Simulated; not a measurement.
Cd4Te3Se. A set of calculations on one system.

Space group R3m. The cell comes from a database of computed structures, not from a measurement.

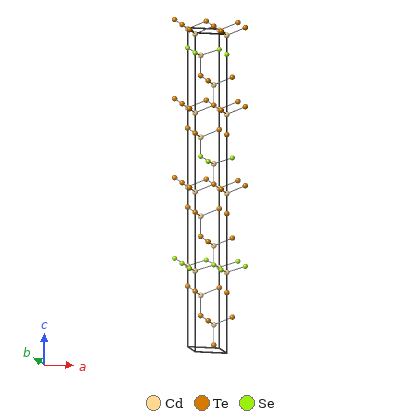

The conventional cell.

```
Cd Te Se
1.0
     4.62272    0.00000    0.00000
    -2.31136    4.00340    0.00000
     0.00000    0.00000   45.12529
Cd Te Se
12 9 3
Cartesian
  0.0000 0.0000 44.9728
  2.3114 1.3345 14.8891
  0.0000 2.6689 29.9312
  2.3114 1.3345 26.4822
  0.0000 2.6689 41.5238
  0.0000 0.0000 11.4406
  2.3114 1.3345 37.6498
  0.0000 0.0000 22.6078
  0.0000 2.6689 7.5662
  0.0000 0.0000 33.7952
  2.3114 1.3345 3.7116
  0.0000 2.6689 18.7532
  2.3114 1.3345 23.6118
  0.0000 2.6689 38.6539
  0.0000 0.0000 8.5702
  2.3114 1.3345 34.7902
  0.0000 0.0000 19.7486
  0.0000 2.6689 4.7066
  0.0000 0.0000 30.9347
  2.3114 1.3345 0.8511
  0.0000 2.6689 15.8931
  0.0000 0.0000 42.2756
  2.3114 1.3345 12.1920
  0.0000 2.6689 27.2340
```

These are results of an electronic-structure code, DFT r2SCAN, scalar-relativistic, plane waves, PAW, not measurements.

Core electrons are frozen (PAW), so the maps are meaningful between the atoms, not at the nuclei.

### 1. Bonding charge

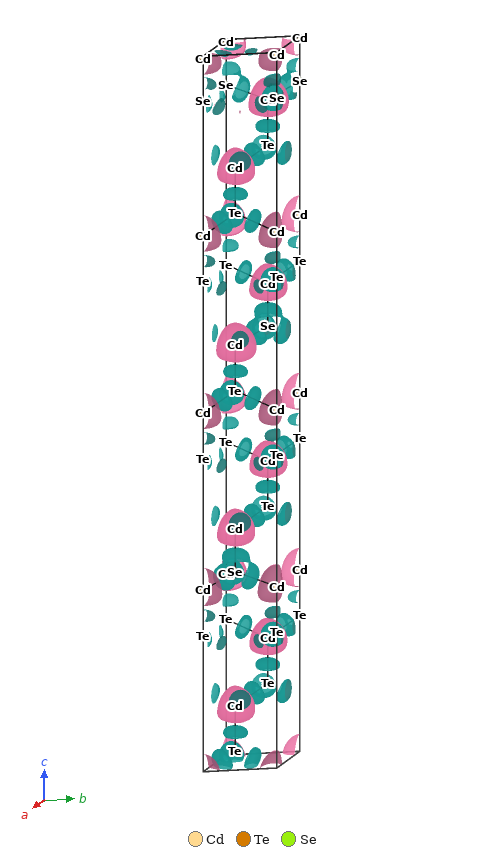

Density of the crystal less the sum of free-atom densities: teal surfaces at +0.03 and pink ones at −0.03 e/Å³, in the conventional cell seen slightly off an axis (the regions close to the nuclei are left out). Cores are masked to 0.9 Å (Cd), 0.9 Å (Te) and 0.8 Å (Se).

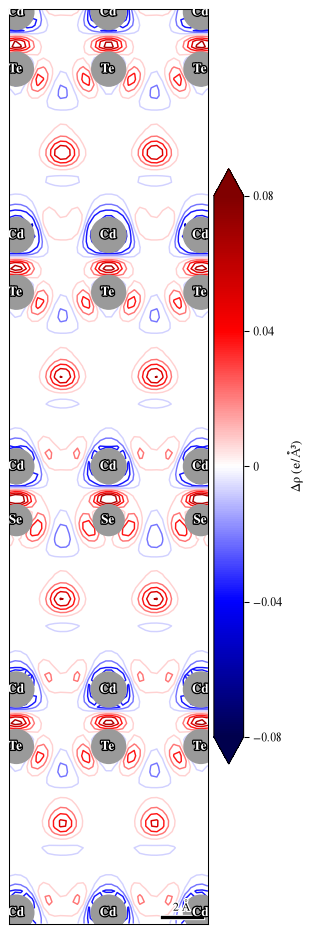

The same field as a map on the (100) plane of the conventional cell, with grey discs over the atomic cores.

Where does charge go when the atoms form this crystal?

Answer. Cd–Se (2.70 Å): Δρ is +0.06 e/Å³ at the midpoint.
Cd–Te (2.85 Å): Δρ is +0.06 e/Å³ at the midpoint.
Over the whole cell, outside the masked cores, the largest gain, 0.09 e/Å³, lies 1.0 Å from a selenium nucleus and 1.7 Å from a cadmium one, and the largest loss lies at the edge of the masked core of Cd.
The rearranged charge, half the integral of |Δρ|, is about 0.22 e an atom.
Bader charges: Cd +0.62 to +0.80, Te −0.63 and Se −0.83 e.

### 2. States by energy

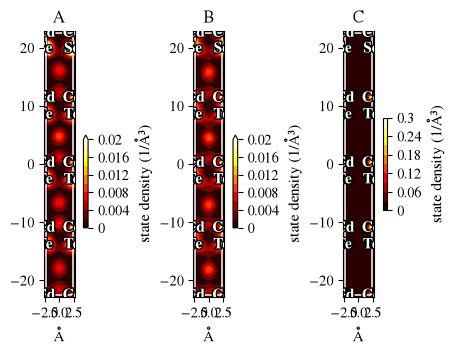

Cd4Te3Se: densities of the states in three energy windows, on the (100) plane of the conventional cell.

Match the panels to the energy ranges (zero at the valence-band maximum): −8.5 to −7.6 eV, −4.2 to −2.8 eV and −2.8 to −1.4 eV.

Answer. Panel A: −2.8 to −1.4 eV, the middle third of the upper valence band, mainly Te 5p (65 %) and Se 4p (30 %).
Panel B: −4.2 to −2.8 eV, the lower third of the upper valence band, mainly Te 5p (45 %), Cd 5s (35 %) and Se 4p (15 %).
Panel C: −8.5 to −7.6 eV, a separate group of bands, mainly Cd 4d (over 95 %).
The characters are Löwdin shares on a minimal set of atomic orbitals.

### 3. Holes and electrons

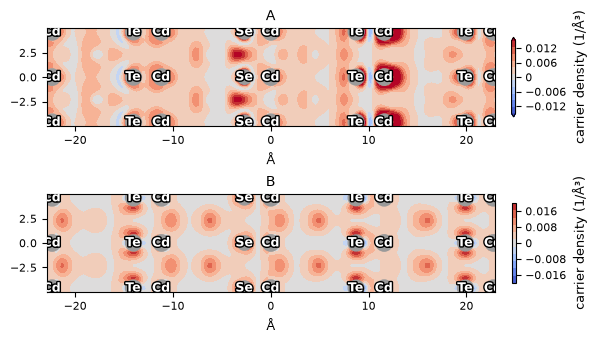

Cd4Te3Se, doped once with holes and once with electrons (0.25 e in the calculation's cell of 8 atoms, uniform background, atoms fixed). Each panel shows the carrier's density (positive where it sits) on the (11̄0) plane of the conventional cell; grey discs cover the cores. Cores are masked to 0.9 Å (Cd), 0.9 Å (Te) and 0.8 Å (Se).

Which panel shows the hole and which the electron?

Answer. A is the electron: outside the cores it is densest 1.2 Å from a cadmium nucleus; it divides as Cd about 45 %, Te about 40 % and Se about 15 %. B is the hole: outside the cores it is densest 1.0 Å from a tellurium nucleus; it divides as Te about 65 %, Cd about 25 % and Se about 10 %. Shares are sums over atomic cells sized by the Bader volumes, which fill 35 % (Cd), 50 % (Te) and 15 % (Se) of the cell, so only an excess over these marks a preference; they are shares of the net change, screening included, and the band-edge orbitals themselves can be more concentrated.

### 4. Putting it together

Charge passes from Cd (Pauling electronegativity 1.69, the largest loss an atom) to Se (2.55, the largest gain), the direction that the scale predicts; the Bader charges fall short of whole formal charges, as they usually do. The hole favours Te (65 % of it on 50 % of the volume), in line with the top of the valence band, which is mainly Te 5p. The electron favours Cd (45 % of it on 35 % of the volume), in line with the bottom of the conduction band, which is mainly Cd 5s. A carrier enters the states at the band edge, and screening then spreads part of it over the cell.

Timing: 4 timed runs behind this (inputs of 8 atoms) took 3.1 to 3.8 min of wall time each, on 2 threads of Arm Neoverse N1. Launch command: `dft run input.yaml --threads 2 --pin off --max-ram 4096MiB --backend cpu --events-out ev --progress --plain --runs-dir out`. The hosts were shared, so the times are rough. The program was a development build.
